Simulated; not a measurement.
Consider Sr.

Input file:

```
crystal:
  lattice:
    - [-2.320028805, 2.320028805, 2.320028805]
    - [2.320028805, -2.320028805, 2.320028805]
    - [2.320028805, 2.320028805, -2.320028805]
  atoms:
    - { symbol: Sr, position: [0.0, 0.0, 0.0] }
basis:
  ecutwfc: 420
kpoints:
  mp_grid: { grid: [12, 12, 12] }
hamiltonian:
  xc: pbesol
scf:
  occupations: { method: gaussian, width: 0.1 }
output:
  forces: true
  stress: true
  eigenvalues: true
  write_density: true
  write_potential: true
  elf: true
  volumetric_format: npy
relax:
  adjacent_minimum: "off"
  f_tol: 0.008
  max_steps: 50
  cell: { stress_tol: 0.08, p_target: 2.0 }
```

Run with:

```sh
dft run input.yaml --threads 1 --pin off --max-ram 2560MiB --backend cpu --events-out ev --progress --plain --runs-dir out
```

Below, planes, directions and counts refer to the conventional cell (a = 4.48 Å, b = 4.48 Å, c = 4.48 Å, α = 90.00°, β = 90.00°, γ = 90.00°).

The fields are those of the run's last geometry, not of the input's.

Space group Im-3m.

Computed with an electronic-structure code, DFT PBEsol, scalar-relativistic, plane waves, PAW.

Question: Predict the valence pseudo-density and electron localisation function between the atoms.

Answer: Sr–Sr (3.88 Å): ρ at the midpoint is about 0.05 e/Å³; the ELF is about 0.15 at the midpoint (no shared electron pair shows on this line).

Question: Does the calculation give a band gap?

Answer: It has no gap at the Fermi level at this level of theory.

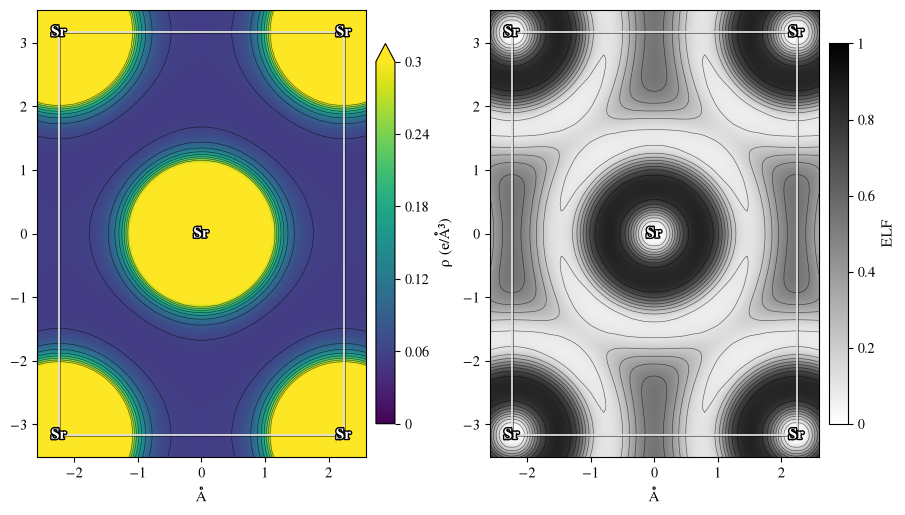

Computed valence pseudo-density and electron localisation function on the (011) plane of the conventional cell, in this order. 

The density is the valence pseudo-density of a PAW calculation; it isn't the true density close to the nuclei.

Timing: the run behind this took 5.1 s of wall time on one thread of Intel Xeon 6975P-C (Granite Rapids), with a peak memory of 0.38 GiB. The host was shared with other jobs. The program was a development build.
